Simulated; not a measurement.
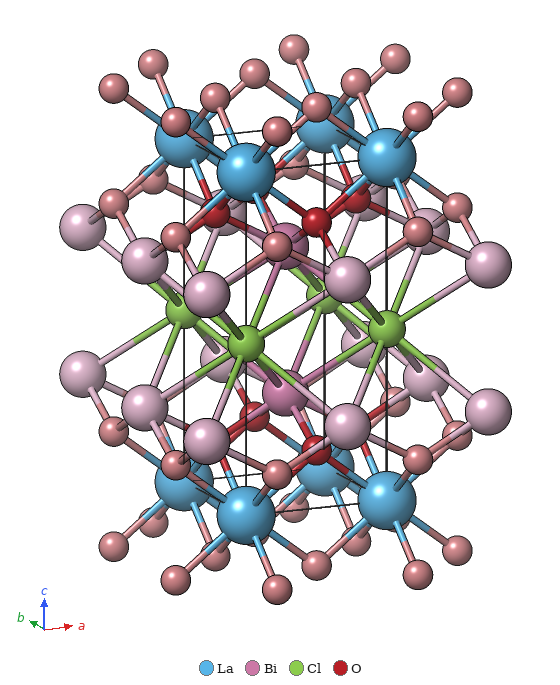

The image is a ball-and-stick drawing of a crystal, viewed slightly off an axis. The conventional unit cell is drawn as a box. Atoms just outside the outline that bond to atoms inside are added, in fainter colours.

LaBi$_{2}$ClO$_{4}$, space group P4/mmm (No. 123), a = 3.939 Å, b = 3.939 Å, c = 9.047 Å, α = 90.00°, β = 90.00°, γ = 90.00°. Its origin is a structure listed in the Materials Project. Earlier steps of the study may have refined or changed the cell and positions. The program was used for an electronic-structure calculation on it.

This one geometry was computed with an electronic-structure code (DFT, plane waves, PAW) at six levels of theory: LDA, PBE with spin-orbit coupling, Hartree-Fock, dielectric-dependent PBE0 (fraction 1/eps_inf of PBE), PBE0 and r2SCAN.

### Which level gives the highest pressure at this volume, and what does that say about its equilibrium volume?

Highest: PBE with spin-orbit coupling (4.2 GPa), which points to the largest equilibrium volume. Lowest, with the smallest volume: LDA (-3.7 GPa). Levels within 0.5 GPa of each other can't be told apart.

### How does the band gap change with the level of theory?

PBE with spin-orbit coupling: a gap of 1.12 eV, indirect; LDA: a gap of 1.13 eV, indirect; r2SCAN: a gap of 1.66 eV, indirect; dielectric-dependent PBE0 (fraction 1/eps_inf of PBE): a gap of 2.36 eV, indirect; PBE0: a gap of 2.84 eV, indirect; Hartree-Fock: a gap of 8.42 eV, indirect.

### Collect the results in a table.

| level | cutoff (eV) | k-mesh of the run's cell | gap (eV) | pressure (GPa) |
| --- | --- | --- | --- | --- |
| LDA | 420 | 6×6×4 | 1.13 | -3.7 |
| PBE with spin-orbit coupling | 420 | 6×6×4 | 1.12 | 4.2 |
| Hartree-Fock | 420 | 4×4×2 | 8.42 | 2.8 |
| dielectric-dependent PBE0 (fraction 1/eps_inf of PBE) | 420 | 4×4×2 | 2.36 | 1.3 |
| PBE0 | 420 | 4×4×2 | 2.84 | 0.2 |
| r2SCAN | 500 | 6×6×4 | 1.66 | 1.3 |

Gaps are taken on the k-mesh, the band path or extra points of each run.

Run times: 6 timed runs behind this (inputs of 8 atoms) took 2.2 to 58 s of wall time each (median 32 s), on 4 threads of Intel Xeon 6975P-C (Granite Rapids). Of these: LDA single point, 2.2 s; r2SCAN single point, 3.9 s; PBE0 single point, 45 s. Launch command: `dft run input.yaml --threads 4 --pin off --max-ram 7372MiB --backend cpu --events-out ev --progress --plain --runs-dir out`. The times give a sense of scale, and aren't a controlled comparison. The hosts were shared, so the times are rough. The program was a development build.
